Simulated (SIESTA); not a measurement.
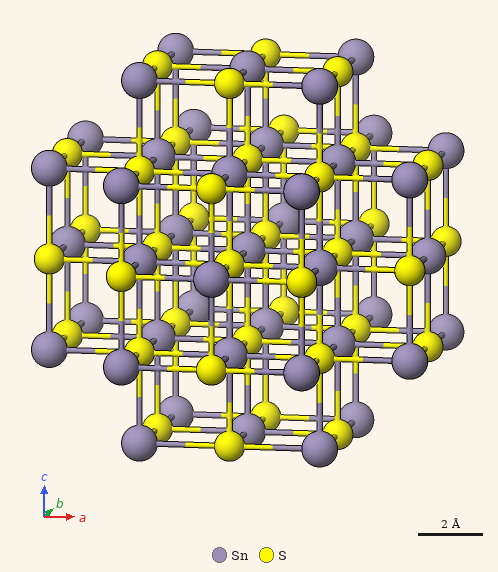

Solid SnS (set up in Fm-3m), before the relaxation. Style: ball-and-stick. Shown: the conventional cell (4 times the calculation's cell), slightly off an axis. Lengths and directions refer to the drawn axes.

The run lets cell and atoms move.

Level of theory: SIESTA 5.4.2, Kohn-Sham DFT of a periodic cell, PBE, PseudoDojo 0.4 standard, converted to PSML.

The input:
```
SystemName                      SnS
SystemLabel                     SnS
NumberOfSpecies                 2
NumberOfAtoms                   2
%block ChemicalSpeciesLabel
  1  50 Sn
  2  16 S
%endblock ChemicalSpeciesLabel

LatticeConstant                 1.0 Ang
%block LatticeVectors
     0.0000000000     2.9000000000     2.9000000000
     2.9000000000     0.0000000000     2.9000000000
     2.9000000000     2.9000000000     0.0000000000
%endblock LatticeVectors
AtomicCoordinatesFormat         Fractional
%block AtomicCoordinatesAndAtomicSpecies
     0.5000000000     0.5000000000     0.5000000000  1  Sn
     0.0000000000     0.0000000000     0.0000000000  2  S
%endblock AtomicCoordinatesAndAtomicSpecies

%block kgrid.MonkhorstPack
    6   0   0  0.0
    0   6   0  0.0
    0   0   6  0.0
%endblock kgrid.MonkhorstPack
XC.Functional                   GGA
XC.Authors                      PBE
PAO.BasisSize                   DZP
PAO.EnergyShift                 0.002 Ry
Mesh.Cutoff                     750 Ry
Spin                            polarized
%block DM.InitSpin
    1  -0.580
    2   0.000
%endblock DM.InitSpin
OccupationFunction              FD
ElectronicTemperature           0.05 eV
MaxSCFIterations                200
SCF.MustConverge                false
SCF.Mixer.Method                Pulay
SCF.Mixer.Weight                0.1
SCF.Mixer.History               10
SCF.DM.Tolerance                5.0e-05
SCF.H.Tolerance                 1.0e-03 eV
WriteForces                     true
Charge.Mulliken                 end
MD.TypeOfRun                    Broyden
MD.Steps                        40
MD.MaxForceTol                  0.01 eV/Ang
MD.MaxDispl                     0.1 Ang
WriteCoorStep                   true
AtomCoorFormatOut               Fractional
MD.VariableCell                 true
MD.MaxStressTol                 0.05 GPa
```

Launched with:
```bash
siesta SnS.fdf > SnS.out 2>&1
```

Q: What does the optimiser find from here?

A: The atoms keep their places relative to the cell (all moves are under 0.005 Å). Cell: a = b = c 5.800 → 5.871 Å (+1.2 %). Volume +3.7 %. Some distances before and after: S–Sn 2.900 → 2.935 Å. The space group stays Fm-3m (No. 225). Over 3 geometry steps the energy falls by 5.5 meV per atom. All forces vanish by symmetry, so only the cell relaxes. Pressure: 2.09 GPa at the start and −0.01 GPa at the end. Cost: 6 min on 1 thread of Intel(R) Xeon(R) Platinum 8259CL CPU @ 2.50GHz (Skylake/Cascade Lake), with other jobs on the host, peak memory 0.43 GiB.

After the run, drawn alike:

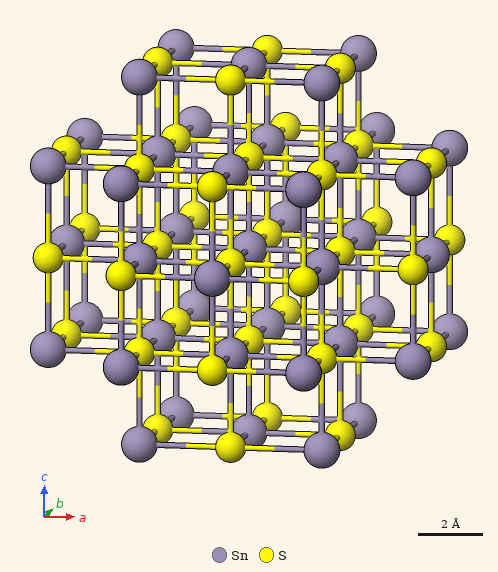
